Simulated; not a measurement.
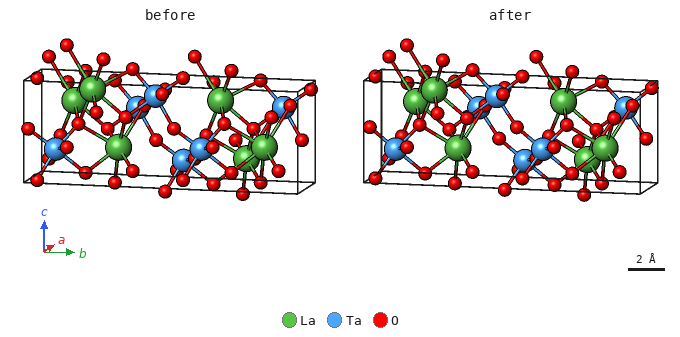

The structure of solid LaTaO4 (built on the LaTaO4-type type) before (left) and after (right) a relaxation, at one scale.

The picture is a ball-and-stick view of the conventional cell (2 times the calculation's cell), seen from a free direction. Lengths and directions refer to the drawn axes.

Case: volume × 1.100.

Computed with DFT PBE, scalar-relativistic, plane waves, PAW. (plane-wave cutoff 420 eV; k-point mesh 6 × 6 × 4; occupations gaussian; smearing width 0.05 eV; no spin polarisation; cell relaxed at fixed volume; force threshold 0.01 eV/Å; at most 40 steps)

What changed between the two?

The largest moves relative to the cell, 0.14 Å, are those of O atoms. By element the largest moves are O 0.14 Å, La 0.08 Å, Ta 0.01 Å. The drawn cell changes at constant volume: a 4.037 → 4.008 Å (−0.7 %), b 15.841 → 15.991 Å (+0.9 %), c 5.799 → 5.786 Å (−0.2 %). Among the contacts that change: La–O 2.627 → 2.535 Å, La–O 2.850 → 2.938 Å, O–Ta 2.101 → 2.071 Å, O–Ta 1.923 → 1.906 Å. Among the angles between lasting bonds that change: Ta–O–Ta 154.8° → 162.8°, La–O–Ta 107.2° → 110.3°, O–Ta–O 84.0° → 86.8°. The space group stays Cmc2_1 (No. 36). The energy falls by 41.9 meV per cell of the calculation in 8 accepted moves (10 points after the start). Largest force component: 0.28 eV/Å at the start, 0.0037 eV/Å at the end. The pressure goes from −9.65 to −7.21 GPa. The line search rejected the trial step at point 1 of the run, counted from 0. At 1 point the geometry stayed and the basis and grid were re-selected for the new cell (energy shift of 0.7 meV per cell of the calculation at most each time). The run took 2.5 min on 4 threads of Arm Neoverse V2, on a shared host, peak memory 0.76 GiB.
